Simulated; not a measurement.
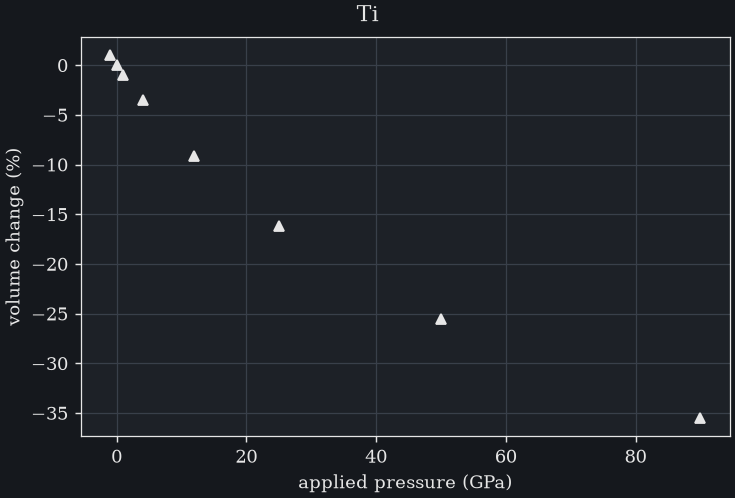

The figure shows the volume change against applied pressure for Ti, space group Im-3m (No. 229).

The given structure:
```
Ti
1.0
    -1.62780    1.62780    1.62780
     1.62780   -1.62780    1.62780
     1.62780    1.62780   -1.62780
Ti
1
Direct
  0.00000 0.00000 0.00000
```

Computed with an electronic-structure code: volume, enthalpy and cell of a crystal along a series of hydrostatic pressures at zero temperature, keeping its symmetry; changes are against the given cell; the k mesh follows the cell and the gap; plane waves with PAW datasets, Γ-centred k mesh. Level: PBE, no spin polarisation.

```
                        setting     value
                    wave cutoff    420 eV
                    occupations  Gaussian
        k mesh at zero pressure  18×18×18
smearing width at zero pressure    0.1 eV
```

How does the volume change vary with applied pressure?

Answer. It falls from 0.99 % at applied pressure −1 GPa to −35.53 % at 90 GPa.

Is there a gap?

Answer. No, the levels on the k mesh show a metal at every point.

Limits of the calculation: far from the equilibrium volume.

The computed values:

| applied pressure (GPa) | volume change (%) |
| --- | --- |
| −1 | 0.99 |
| 0 | 0.00 |
| 1 | −0.97 |
| 4 | −3.47 |
| 12 | −9.17 |
| 25 | −16.21 |
| 50 | −25.54 |
| 90 | −35.53 |

Cost: 8 timed runs behind this needed 4 to 11 s of wall time each (median 5.9 s), on 1 to 2 threads of Arm Neoverse V1 or Intel Xeon at 2.7 GHz. Among them: PBE cell relaxation, 6.7 s on 2 threads. Launch command of the longest: `dft run input.yaml --threads 1 --pin off --max-ram 2560MiB --backend cpu --events-out ev --progress --plain --runs-dir out`. The hosts were shared, so the times are rough. The program was a development build.
